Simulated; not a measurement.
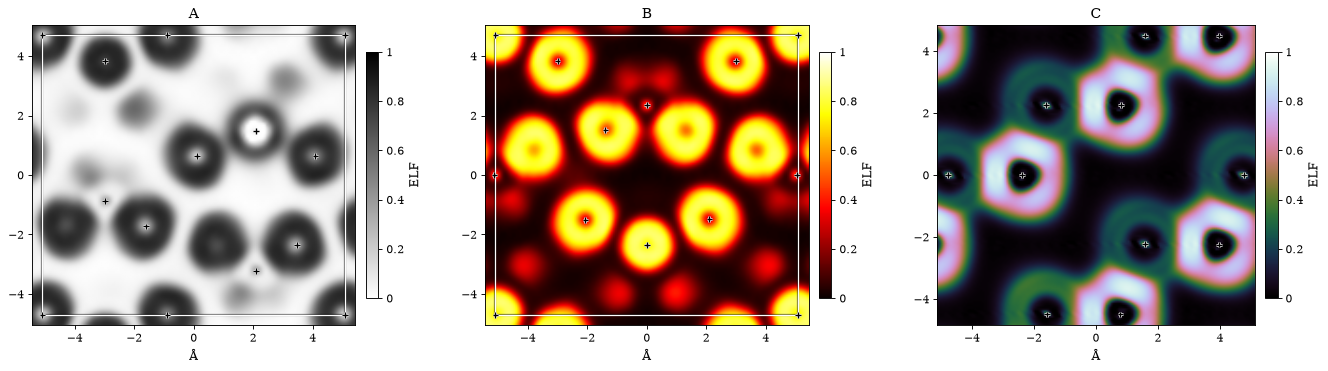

The ELF of 3 systems, each on a plane through atoms (crosses mark nuclei in the plane).

These are results of an electronic-structure code, DFT PBE, scalar-relativistic, plane waves, PAW, not measurements.

System 1: Hf5Si6SbO24 (cell with a defect), the (110) plane of the calculation cell. Spin-polarised.

System 2: Hf5Si6PO24 (cell charge +1, with a compensating background) (cell with a defect), the (110) plane of the calculation cell. 

System 3: Ga15GeP16 (cell charge +1, with a compensating background) (cell with a defect), the (011̄) plane of the calculation cell. 

### Match each panel to its system.

Panel A is system 2, Hf5Si6PO24: the plane holds P, Hf, Si and O. Si–O (1.64 Å): the ELF peaks at about 0.85 between the atoms: a shared but strongly polarised pair. Panel B is system 1, Hf5Si6SbO24: the plane holds Hf, Si and O. Si–O (1.64 Å): the ELF peaks at about 0.85 between the atoms. Panel C is system 3, Ga15GeP16: the plane holds Ge, Ga and P. Ga–P (2.39 Å): the ELF peaks at about 0.95 in the valence shell of P, 0.7 Å from its nucleus, and is about 0.75 at the midpoint.

Cost: 3 timed runs behind this (PBE relaxation; inputs of 32 to 36 atoms) took 19 to 40 s of wall time each, on 8 threads of Arm Neoverse V2. Launch command: `dft run input.yaml --threads 8 --pin off --max-ram 16384MiB --backend cpu --events-out ev --progress --plain --runs-dir out`. The hosts were shared, and the program was a development build.
